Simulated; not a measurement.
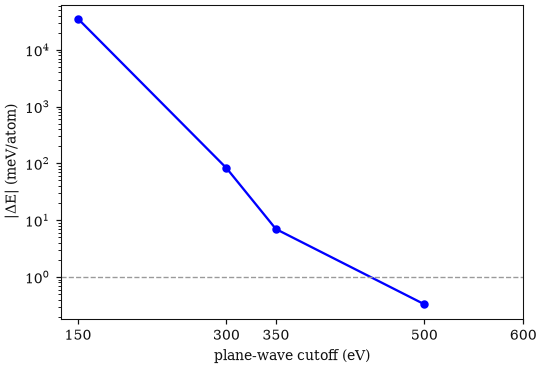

Scan of the plane-wave cutoff (density cutoff scaled with it).
- system: EuP (Fm-3m, 2 atoms in the cell)
- method: DFT, PBEsol, PAW with the program's default frozen-core files, scalar-relativistic; 10×10×10 k-mesh, Fermi–Dirac smearing of 0.05 eV, collinear spins
ΔE is the free energy less its value at the largest setting, 600 eV.
Dashed lines or grey bands mark the tolerance: 1 meV/atom.

Q: What is enough for the free energy to 1 meV/atom?

A: The free energy is within 1 meV/atom of the largest setting's value from 500 eV on. It is off by 35000 meV/atom at 150 eV, 83 meV/atom at 300 eV and 7 meV/atom at 350 eV (always above it). The smaller bases give higher energies, which fall towards the limit as the basis grows.

Timing: 5 timed runs behind this (inputs of 2 atoms) took 8.3 to 16 s of wall time each (median 10 s), on one thread of Arm Neoverse V1. The hosts were shared with other jobs. The program was a development build.
